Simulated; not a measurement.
## Run report: Ti3Al, geometry relaxation (part 1 of 2)

Ti3Al (4 atoms in the cell), computed with DFT PBE, scalar-relativistic, plane waves, PAW, PAW set soft_1, no spin polarisation.

The structure derives from a Materials Project entry. Figures and captions count atoms from 1; the log counts them from 0 in places.

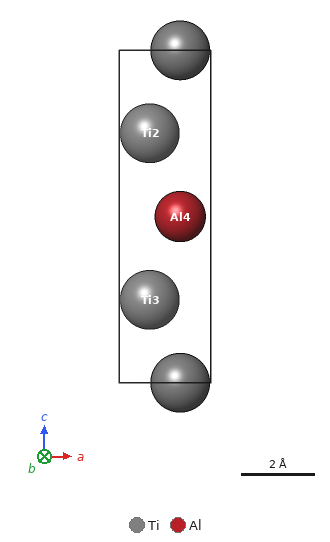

Figure 1. The input geometry (spheres-only view of the cell of the calculation, along the b axis; atoms are numbered from 1 in the order of the input). An atom can appear more than once, as a periodic image.

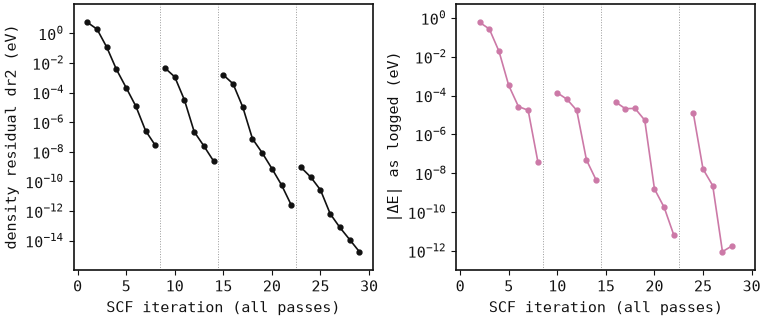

Figure 2. Convergence of the self-consistent field: density residual dr2 and size of the energy change against the SCF iteration. The dotted lines part the SCF passes of the relaxation: geometry steps, rejected trials and re-solves on a re-selected basis. The passes take 8, 6, 8 and 7 iterations.

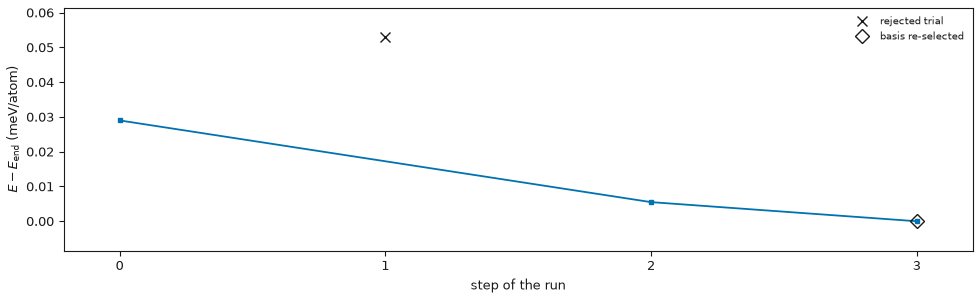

Figure 3. Progress of the relaxation, step by step (the first geometry is step 0 here and step 1 in the log). The atoms keep their places relative to the cell (all moves are under 0.005 Å). The energy falls by next to nothing (0.0 meV per atom) in 2 geometry steps. The largest force component goes from 0.012 to 0.00082 eV/Å. Pressure: 0.23 GPa at the start and 0.00 GPa at the end. The line search rejected the trial step at point 1 (counted from 0) and went back. A last SCF at the same geometry on a re-selected plane-wave basis shifts the energy by next to nothing (0.0 meV per atom).

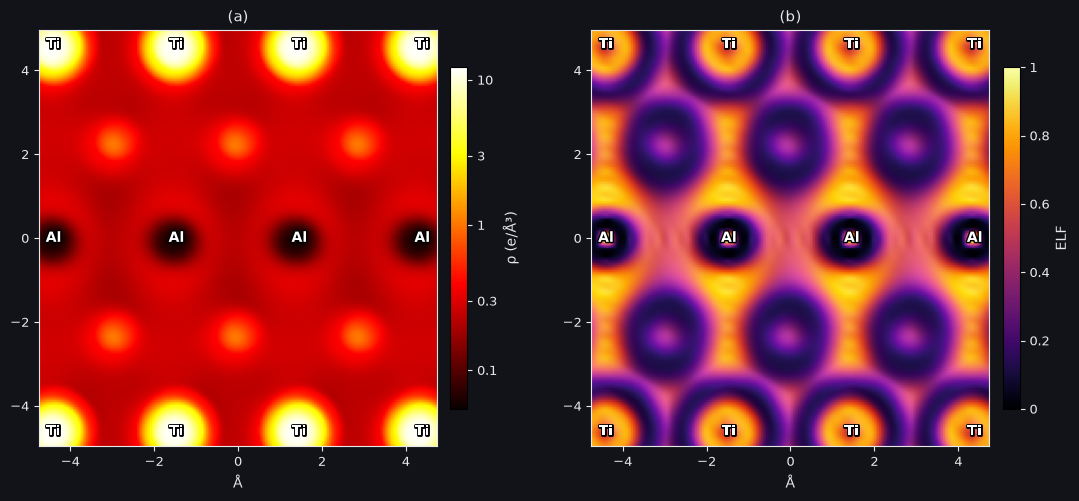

Figure 4. (a) valence charge density (pseudo); (b) electron localisation function on the (100) plane of the conventional cell. The section cuts through Ti and Al sites. Al–Al (2.93 Å): the density is about 0.18 e/Å³ at the midpoint; the ELF is about 0.55 at the midpoint, which marks nearly free electrons, as in a simple metal. Ti–Ti (2.93 Å): ρ at the midpoint is about 0.19 e/Å³; the ELF is about 0.25 at the midpoint (no shared electron pair). Away from the nuclei the density in this plane falls to 0.16 e/Å³ at its lowest.The strong features right at Ti lie inside the PAW spheres (semicore, d or f shells) and say nothing about bonding. The plotted fields are those of the smooth pseudo-waves, so they aren't physical inside the PAW spheres.

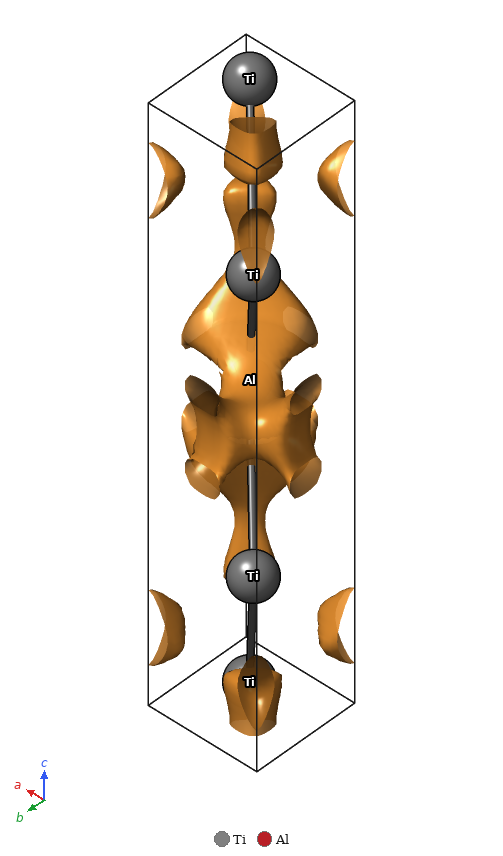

Figure 5. Isosurface of the electron localisation function at 0.6 (orange), seen at an oblique angle. Only the valence region is drawn (cores and ρ < 0.01 e/Å³ removed). Sticks mark near contacts. The outline is the cell set on symmetry axes. Profiles from the grid: Ti–Ti (2.86 Å): the ELF is about 0.20 at the midpoint; no shared electron pair.

The input that produced these results follows, with the program's output.

### Input
```yaml
crystal:
  lattice:
    - [2.9275422229, 0.0, 0.0]
    - [-1.4637711114, 2.5353259357, 0.0]
    - [0.0, 0.0, 9.226362]
  atoms:
    - { symbol: Ti, position: [0.66666667, 0.33333333, 0.0] }
    - { symbol: Ti, position: [0.33333333, 0.66666667, 0.750594] }
    - { symbol: Ti, position: [0.33333333, 0.66666667, 0.249406] }
    - { symbol: Al, position: [0.66666667, 0.33333333, 0.5] }
basis:
  ecutwfc: 520.0
kpoints:
  mp_grid: { grid: [18, 18, 6] }
hamiltonian:
  xc: pbe
  pseudopotentials: { kind: paw, paw: { folder: soft_1 } }
scf:
  occupations: { method: gaussian, width: 0.1 }
output:
  forces: true
  stress: true
  eigenvalues: true
  write_density: true
  write_potential: true
  elf: true
  volumetric_format: npy
relax:
  adjacent_minimum: "off"
  f_tol: 0.005
  max_steps: 80
  cell: { stress_tol: 0.05 }
```

Command:
```bash
dft run input.yaml --threads 4 --pin off --max-ram 8192MiB --backend cpu --events-out ev --progress --plain --runs-dir out
```

### Output
```
Engine: dft, x86_64-unknown-linux-gnu
Pseudopotentials: kind: paw
Pseudopotential: Ti, paw, valence charge 12, recommended cutoff 420 eV (normal), [file]
Pseudopotential: Al, paw, valence charge 3, recommended cutoff 420 eV (normal), [file]
Functional definition: PBE
  parameter kappa = 0.804
  parameter beta = 0.06672455060314922
  exchange = pbe_x(kappa = kappa, mu = beta*pi^2/3)
  correlation = pbe_c(beta = beta)
Crystal: 4 atoms, lattice volume = 68.481 Å³
Basis set: ecut = 520 eV, 1907 PW (Γ), exchange–correlation on 48×48×144 points (8 copies of the dense FFT grid, shifted against one another)
Bands: 24, of which v1, the nominal top of the filled ones, is band 20 counted from 1 (19 counted from 0)
Symmetry: 12 space group operations
Space group: P-6m2 (ITA 187), of the structure as read, at distance tolerance 4.1e-5 Å
k-points: 148 of 1944 (time reversal used)
Non-local potential: Ti, projectors of the file, l = 0: 3, l = 1: 2, l = 2: 3, l = 3: 1
Non-local potential: Al, projectors of the file, l = 0: 2, l = 1: 2, l = 2: 1
PAW form: soft (Blöchl's): semilocal exchange-correlation on the pseudo side does not see the compensation charge
PAW one-centre angular grid: Ti, 590 points (default); XC on 64 Gauss nodes
PAW one-centre angular grid: Al, 110 points (default); XC on 64 Gauss nodes
Initial density: superposition of atomic densities (chi_scale 0.1, normalization cell, long waves kept (reshape's long-wave potential 0.04 eV rms))
Initial wavefunctions: pseudopotential atomic-orbital guess
Functional: x = pbe(κ = 0.804, μ = 0.2195149727645171), c = pbe(β = 0.06672455060314922)
SCF iter   1: F=—  HF=-8037.915761 eV  |F-HF|=—  |Δ(HF+E_count)|=         —  Δρ=5.18e-2  dr2=5.45e0  ethr=3.10e-3  ⟨swp⟩=4.9  Hψ=13118  notcnv=0
preconditioner: auto → Kerker (q_TF=auto, 2.484 Å⁻¹)  [metal: Δε(μ)=0.009 eV  Ē_g=3.047 eV  σ=0.100 eV  W_gap=0.05  n_scr=12 (ndim 8)  ℏωp=17.4 eV  f_vac=0.000  D(μ)=3.51/eV (n_scr^D=38)]
SCF iter   2: F=—  HF=-8037.328010 eV  |F-HF|=—  |Δ(HF+E_count)|=   5.88e-1  Δρ=2.53e-2  dr2=1.88e0  ethr=3.10e-3  ⟨swp⟩=2.1  Hψ=6247  notcnv=0  defer=28
SCF iter   3: F=—  HF=-8037.059883 eV  |F-HF|=—  |Δ(HF+E_count)|=   2.68e-1  Δρ=5.79e-3  dr2=1.14e-1  ethr=3.10e-3  ⟨swp⟩=2.0  Hψ=4979  notcnv=0  defer=28
SCF iter   4: F=—  HF=-8037.041045 eV  |F-HF|=—  |Δ(HF+E_count)|=   1.88e-2  Δρ=1.31e-3  dr2=3.58e-3  ethr=2.93e-4  ⟨swp⟩=1.7  Hψ=5109  notcnv=0  defer=23
SCF iter   5: F=—  HF=-8037.040715 eV  |F-HF|=—  |Δ(HF+E_count)|=   3.30e-4  Δρ=3.95e-4  dr2=2.10e-4  ethr=9.17e-6  ⟨swp⟩=2.0  Hψ=4562  notcnv=0  defer=23
SCF iter   6: F=—  HF=-8037.040688 eV  |F-HF|=—  |Δ(HF+E_count)|=   2.71e-5  Δρ=9.53e-5  dr2=1.17e-5  ethr=5.38e-7  ⟨swp⟩=1.6  Hψ=3933  notcnv=0  defer=23
SCF iter   7: F=—  HF=-8037.040671 eV  |F-HF|=—  |Δ(HF+E_count)|=   1.74e-5  Δρ=1.79e-5  dr2=2.61e-7  ethr=2.99e-8  ⟨swp⟩=2.1  Hψ=4378  notcnv=0  defer=23
SCF iter   8: F=-8037.040671 eV  HF=-8037.040671 eV  |F-HF|=2.29e-8  |Δ(HF+E_count)|=   3.88e-8  Δρ=4.31e-6  dr2=2.69e-8  ethr=2.56e-10  ⟨swp⟩=8.7  Hψ=21778  notcnv=0
SCF 1 converged in 8 iterations: F = -8037.040671 eV  dr2 = 2.69e-8
  greatest PAW one-centre occupation: 0.999 electrons in one spin orbital (limit 2), on the Ti atom at site 0 (counted from 0), in its partial waves of l = 0
relax step   1: F+E_penalty+E_count = -8037.04067081 eV  Δ(F+E_penalty+E_count) = +0.000e0 eV  max|allowed force component| = 1.248e-2 eV/Å  Δτ_max = 0.0000 Å  P = +0.226 GPa  Ω = 68.481 Å³  (8 SCF iters, dr2 threshold 1.00e-7 eV, accepted)
Crystal: 4 atoms, lattice volume = 68.781 Å³
Initial density: handed on by an earlier stage of this run
Initial wavefunctions: those handed on with the density
iter 1 solved again at ethr=1.14e-5 eV; its pass at ethr=3.10e-3 eV (dr2=4.45e-3 eV) is discarded
SCF iter   1: F=—  HF=-8037.040795 eV  |F-HF|=—  |Δ(HF+E_count)|=         —  Δρ=8.87e-4  dr2=4.43e-3  ethr=1.14e-5  ⟨swp⟩=1.0  Hψ=17923  notcnv=0
preconditioner: auto → Kerker (q_TF=auto, 2.482 Å⁻¹)  [metal: Δε(μ)=0.008 eV  Ē_g=2.900 eV  σ=0.100 eV  W_gap=0.05  n_scr=12 (ndim 8)  ℏωp=17.3 eV  f_vac=0.000  D(μ)=3.64/eV (n_scr^D=38)]
SCF iter   2: F=—  HF=-8037.040656 eV  |F-HF|=—  |Δ(HF+E_count)|=   1.38e-4  Δρ=3.75e-4  dr2=1.13e-3  ethr=1.14e-5  ⟨swp⟩=1.0  Hψ=3552  notcnv=0
SCF iter   3: F=—  HF=-8037.040593 eV  |F-HF|=—  |Δ(HF+E_count)|=   6.38e-5  Δρ=7.20e-5  dr2=3.08e-5  ethr=2.91e-6  ⟨swp⟩=1.0  Hψ=3556  notcnv=0
SCF iter   4: F=—  HF=-8037.040575 eV  |F-HF|=—  |Δ(HF+E_count)|=   1.73e-5  Δρ=1.71e-5  dr2=2.26e-7  ethr=7.89e-8  ⟨swp⟩=2.0  Hψ=4384  notcnv=0
iter 5 did not close the SCF: its close was put off for the readings that it lacked (scf_convergence_deferred on its scf_iter line)
SCF iter   5: F=-8037.040575 eV  HF=-8037.040575 eV  |F-HF|=1.74e-8  |Δ(HF+E_count)|=   4.83e-8  Δρ=5.04e-6  dr2=2.44e-8  ethr=5.79e-10  ⟨swp⟩=2.0  Hψ=4686  notcnv=0
SCF iter   6: F=-8037.040575 eV  HF=-8037.040575 eV  |F-HF|=2.07e-9  |Δ(HF+E_count)|=   4.41e-9  Δρ=1.57e-6  dr2=2.34e-9  ethr=6.25e-11  ⟨swp⟩=4.9  Hψ=18390  notcnv=0
SCF 2 converged in 6 iterations: F = -8037.040575 eV  dr2 = 2.34e-9
relax step   2: F+E_penalty+E_count = -8037.04057528 eV  Δ(F+E_penalty+E_count) = +9.553e-5 eV  max|allowed force component| = 1.675e-2 eV/Å  Δτ_max = 0.0032 Å  P = -0.259 GPa  Ω = 68.781 Å³  energy of the carried Pulay correction = -4.469e-5 eV  (6 SCF iters, dr2 threshold 1.38e-7 eV, rejected (line search))
Crystal: 4 atoms, lattice volume = 68.622 Å³
iter 1 solved again at ethr=3.93e-6 eV; its pass at ethr=3.10e-3 eV (dr2=1.53e-3 eV) is discarded
```
